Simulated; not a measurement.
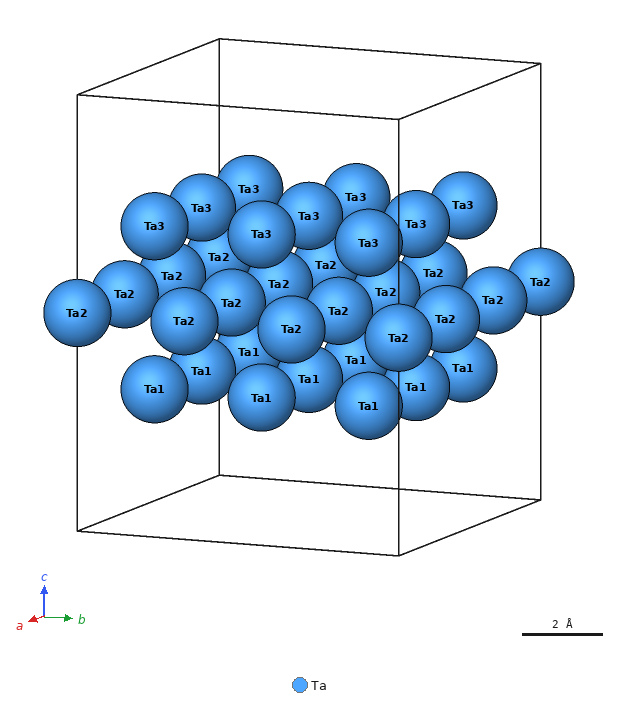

Fig. 1: The structure as given in the input (spheres-only view of the 3 × 3 repeat of the cell, with the vacuum cut short, seen slightly off an axis; atoms are numbered from 1 in the order of the input).

**Ta: a failed or faulty run and its cure**

System: Ta (slab, 3 atoms in the cell, total charge +6).
Method of run 1: DFT, PBEsol, plane waves, PAW, PAW set soft_1.

The structure derives from an entry of the Crystallography Open Database. The input holds or restrains some coordinates. Text and figures count atoms from 1; the logs count them from 0 in places.

### Input, run 1
```yaml
crystal:
  lattice:
    - [2.9524503657, 0.0, 0.0]
    - [0.0, 2.9524503657, 0.0]
    - [0.0, 0.0, 18.1753953494]
  atoms:
    - { symbol: Ta, position: [0.5, 0.5, 0.3851360515] }
    - { symbol: Ta, position: [0.0, 0.0, 0.5] }
    - { symbol: Ta, position: [0.5, 0.5, 0.6148639485] }
basis:
  ecutwfc: 420
kpoints:
  mp_grid: { grid: [10, 10, 1] }
hamiltonian:
  xc: pbesol
  pseudopotentials: { kind: paw, paw: { folder: soft_1 } }
scf:
  occupations: { method: gaussian, width: 0.1 }
  max_iter: 100
output:
  forces: true
  eigenvalues: true
relax:
  adjacent_minimum: "off"
  f_tol: 0.03
  max_steps: 50
  constraints: [{ sites: [0] }]
efield:
  axis: 3
  dipole_correction: true
  ramp_width: 0.04
total_charge: 6
```

Launched with:
```bash
dft run input.yaml --threads 1 --pin off --max-ram 3072MiB --backend cpu --events-out ev --progress --plain --runs-dir out
```

Hardware: 1 thread of Arm Neoverse V1, 24 GiB of memory available, shared host.

### Output (run 1)
```
Error: efield: with total_charge ≠ 0 without external_charges — the saw-weighted dipole of a charged cell depends on the ramp position (the isolated-slab reference a dipole correction restores does not exist for a charged slab), so the field energy is ill-defined under the jellium convention; neutralise the cell or drop the efield: block, which crystal.periodic lets a charged slab do
```

Question: What went wrong, and how is the input to be mended?

Answer: The input was spoiled on purpose: a charge that the system can't hold (`total_charge`). So large a charge makes the cell unphysical, and its energy depends on the uniform background. The program refused the input: “efield: with total_charge ≠ 0 without external_charges — the saw-weighted dipole of a charged cell depends on the ramp position (the isolated-slab reference a dipole correction restores does not exist for a charged slab), so the field energy is ill-defined under the jellium convention …”

A run of the same system that converges differs from this input as follows (lines with − go, lines with + come):
```diff
-  max_iter: 100
-total_charge: 6
```

### Output, shortened to warnings, some set-up lines, iterations and results (run 2)
```
Warning: [file] the record states the generating functional pbe (its physics header spells it `PBE`), which answers neither for hamiltonian.xc's functional nor for the pbesol family's — results may be inconsistent (PPs are generated against a specific XC)
Basis set: ecut = 420 eV, 3017 PW (Γ), exchange–correlation on 40×40×250 points (8 copies of the dense FFT grid, shifted against one another)
Symmetry: 8 space group operations
k-points: 21 of 100
Initial density: superposition of atomic densities (neutral atoms: chi_scale 0, normalization atom)
[...]
SCF iter   1: F=—  HF=-29421.021769 eV  |F-HF|=—  |Δ(HF+E_count)|=         —  Δρ=4.30e-2  dr2=2.56e1  ethr=3.10e-3  p=0.000 e·Å  D=2.55e-14 V/Å  ΔV_dip=-0.00 eV  …
SCF iter   2: F=—  HF=-29418.730235 eV  |F-HF|=—  |Δ(HF+E_count)|=    2.29e0  Δρ=2.38e-2  dr2=2.46e0  ethr=3.10e-3  p=0.000 e·Å  D=4.40e-4 V/Å  ΔV_dip=-0.01 eV  …
SCF iter   3: F=—  HF=-29418.513142 eV  |F-HF|=—  |Δ(HF+E_count)|=   2.17e-1  Δρ=5.86e-3  dr2=1.23e-1  ethr=3.10e-3  p=-0.000 e·Å  D=-1.32e-7 V/Å  ΔV_dip=0.00 eV  …
SCF iter   4: F=—  HF=-29418.488129 eV  |F-HF|=—  |Δ(HF+E_count)|=   2.50e-2  Δρ=1.71e-3  dr2=7.68e-3  ethr=3.15e-4  p=0.000 e·Å  D=4.10e-5 V/Å  ΔV_dip=-0.00 eV  …
SCF iter   5: F=—  HF=-29418.487920 eV  |F-HF|=—  |Δ(HF+E_count)|=   2.09e-4  Δρ=6.74e-4  dr2=8.79e-4  ethr=1.97e-5  p=0.000 e·Å  D=8.63e-6 V/Å  ΔV_dip=-0.00 eV  …
[... 19 lines ...]
SCF iter   5: F=—  HF=-29418.489486 eV  |F-HF|=—  |Δ(HF+E_count)|=   2.64e-5  Δρ=3.64e-5  dr2=3.59e-6  ethr=1.61e-7  p=-0.000 e·Å  D=-5.80e-5 V/Å  ΔV_dip=0.00 eV  …
SCF iter   6: F=—  HF=-29418.489486 eV  |F-HF|=—  |Δ(HF+E_count)|=   8.08e-7  Δρ=1.30e-5  dr2=2.91e-7  ethr=9.21e-9  p=-0.000 e·Å  D=-3.34e-5 V/Å  ΔV_dip=0.00 eV  …
SCF iter   7: F=-29418.489487 eV  HF=-29418.489487 eV  |F-HF|=9.01e-9  |Δ(HF+E_count)|=   1.52e-7  Δρ=4.11e-6  dr2=4.54e-8  ethr=2.56e-10  p=0.000 e·Å  D=2.90e-6 V/Å  …
SCF 3 converged in 7 iterations: F = -29418.489487 eV  dr2 = 4.54e-8
relax step   3: F+E_penalty+E_count = -29418.48948654 eV  Δ(F+E_penalty+E_count) = -1.616e-3 eV  max|allowed force component| = 1.172e-3 eV/Å  Δτ_max = 0.0308 Å  (7 SCF …
SCF converged after 7 iterations
Free energy (F): -29418.489487 eV
Harris-Foulkes:  -29418.489487 eV  (|F-HF|=9.01e-9)
Internal energy: -29418.465736 eV  (E = F + TS)
E sigma→0 (E₀):  -29418.477611 eV
Entropy (-TS):   -0.023751 eV (-7.917 meV/atom)
Fermi energy:    3.605332 eV
Dipole field:    D = 0.000030 V/Å  (p = 0.000026 e·Å, saw-weighted, corrected)
Work function:   Φ+ = 4.6850 eV   Φ− = 4.6856 eV
Levels:          The Fermi level and band energies are counted from a zero that moves with the ramp; work functions are not
--- Per-component energies (eV) ---
  E_band       = -920.787883
  E_kinetic    = 1170.914236
  E_local      = -23011.884014  (includes V_loc(G=0)·N_el)
  E_nonlocal   = -26.317787
  E_hartree    = 10976.566722
  E_xc         = -950.387382
  E_vxc        = -692.507542  (∫ρ·V_xc dr)
  E_paw        = -24543.176822  (= ΣΔE_a)
  E_vpaw       = -314.098523  (= ΣTr[D̂ρ^β])
  E_aug_tail   = 0.000292  (compensation charges beyond the density's cutoff)
  E_efield     = 0.000000  (sawtooth field / dipole correction)
  E_vefield    = 0.000018  (∫n·V_field dr)
  E_ewald      = 6965.177881
  E_core_change = 0.641138  (= ΣΔE_core)
  E_smearing   = -0.023751  (= −TS)
  E_closure    = 0.000000  (closes the sum)
  Σ components = -29418.489487   (vs F -29418.489487, Δ=0.00e0)
--- Forces (eV/Å), atoms counted from 1 ---
  atom   1  Ta     0.00000000     0.00000000     0.00049511
  atom   2  Ta    -0.00000000     0.00000000    -0.00117179
  atom   3  Ta     0.00000000     0.00000000     0.00070173
  max |Σ_I F_I| component: 2.50e-5 eV/Å
--- Relaxed structure (3 steps of the walk, 2 accepted, 0 SCFs on fresh bases) ---
  F+E_penalty+E_count = -29418.48948654 eV   max|allowed force component| = 1.172e-3 eV/Å
  atoms:
    - { symbol: Ta, position: [0.5, 0.5, 0.3851360515] }
    - { symbol: Ta, position: [3.261578868118609e-35, 0.0, 0.4991603941411202] }
    - { symbol: Ta, position: [0.5, 0.5, 0.6131702572402881] }
```

### The two runs side by side

```csv
quantity,run 1,run 2
outcome,refused,converged
free energy per atom (eV),–,−9806.1632
gap on the mesh (eV),–,0.00
work function (eV),–,4.69
largest force (eV/Å),–,0.001
SCF iterations,–,23
irreducible k-points,–,21
```

Notes on run 2: The program warns: the PAW datasets were made with another functional. Spin–orbit coupling is left out, which matters for Ta.
